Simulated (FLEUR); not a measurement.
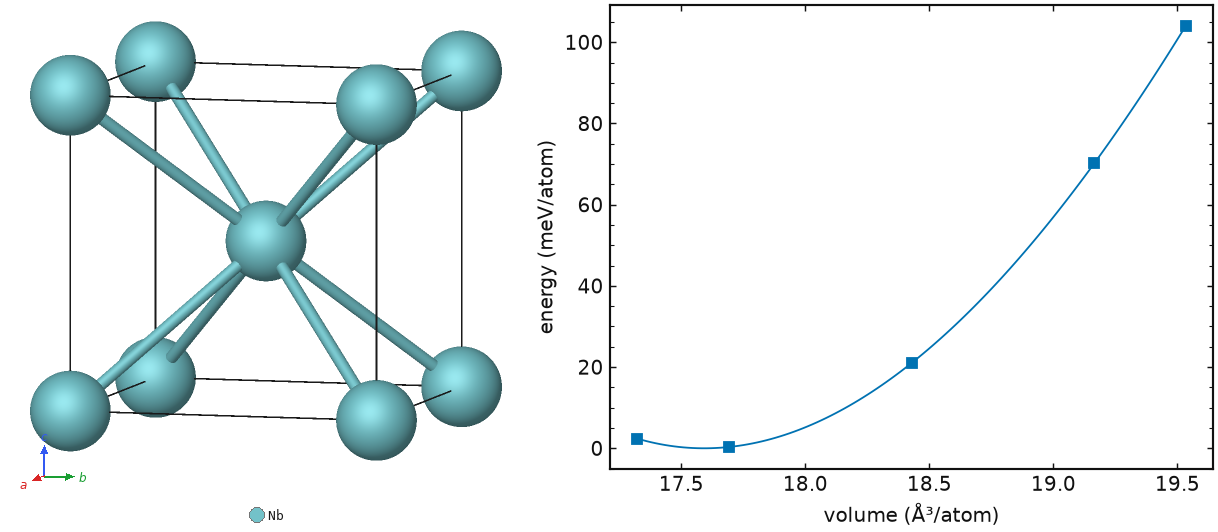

Plotted: energy against volume for Nb, space group Im-3m (No. 229). The conventional cell is drawn beside the plot.

The given structure:
```xyz
1
Lattice="-1.6640 1.6640 1.6640 1.6640 -1.6640 1.6640 1.6640 1.6640 -1.6640" Properties=species:S:1:pos:R:3 pbc="T T T"
Nb    0.0000    0.0000    0.0000
```

How it was computed, with FLEUR MaX-R8.1 (later development tree): all-electron LAPW DFT, no spin polarisation; energies at scaled volumes of the given cell, shape and fractions fixed, counted from the fit's minimum, third-order Birch-Murnaghan fit. Level: PBEsol.

```json
{"setting": "k mesh", "value": "11×11×11"}
{"setting": "occupations", "value": "Fermi–Dirac"}
{"setting": "smearing width", "value": "0.05 eV"}
{"setting": "potentials", "value": "all electron"}
{"setting": "program settings", "value": "basis FLAPW, kmax 4.1 1/bohr"}
```

This calculation gives: equilibrium volume 17.59 Å³/atom and bulk modulus 181 GPa.

Now the level changes from PBEsol to SCAN. How do these quantities change?

The equilibrium volume rises from 17.59 to 17.95 Å³/atom (+2.0 %) and the bulk modulus hardly changes (181 and 179 GPa).

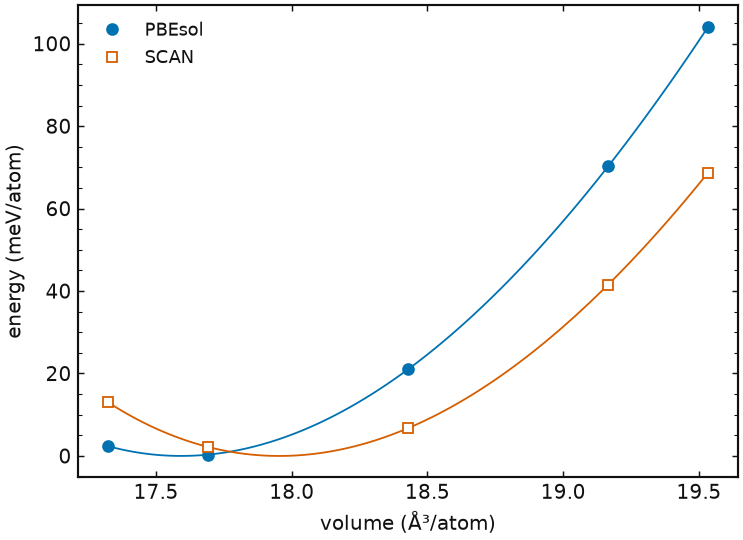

The two results together.

V0 and the bulk modulus come from third-order Birch–Murnaghan fits.
